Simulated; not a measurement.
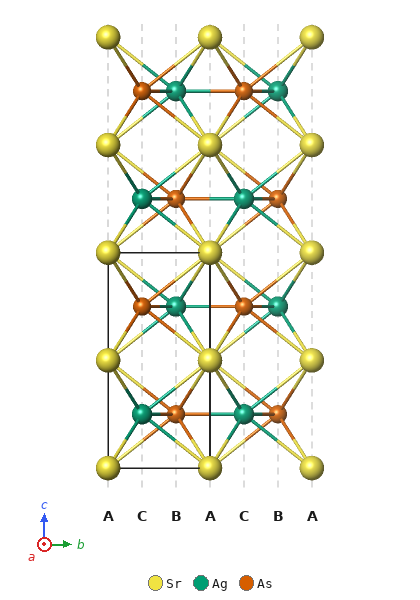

The picture looks along a close-packed row of the hexagonal mesh; c points upwards. The dashed lines mark the three columns A (0, 0), B (1/3, 2/3) and C (2/3, 1/3). The sequence starts with the first layer at or above the cell's origin.

System SrAgAs (space group P6_3/mmc, No. 194); source of the atomic positions: a calculation's input that goes back to an entry of the Crystallography Open Database (an earlier step may have relaxed or displaced it).

Read off the stacking sequence over one period.

Answer. Sr(A) – As(B)+Ag(C) – Sr(A) – Ag(B)+As(C) (four layers in 8.29 Å).

How are the As layers alone stacked?

Answer. As layers alone: BC, the hexagonal close-packed type.

Which positions between or in the As layers do the other atoms fill?

Answer. Sr: two octahedral sites; Ag: two in-plane triangular sites in each hexagonal cell.

Heights of the layers:

```
layer  atoms (column)  height (Å)  to next (Å)
    1           Sr(A)        0.00         2.07
    2     As(B)+Ag(C)        2.07         2.07
    3           Sr(A)        4.15         2.07
    4     Ag(B)+As(C)        6.22         2.07
```

Cost: the PBE single point behind this (6 atoms in its input) took 13 s on one thread (processor not recorded). The program was a development build.
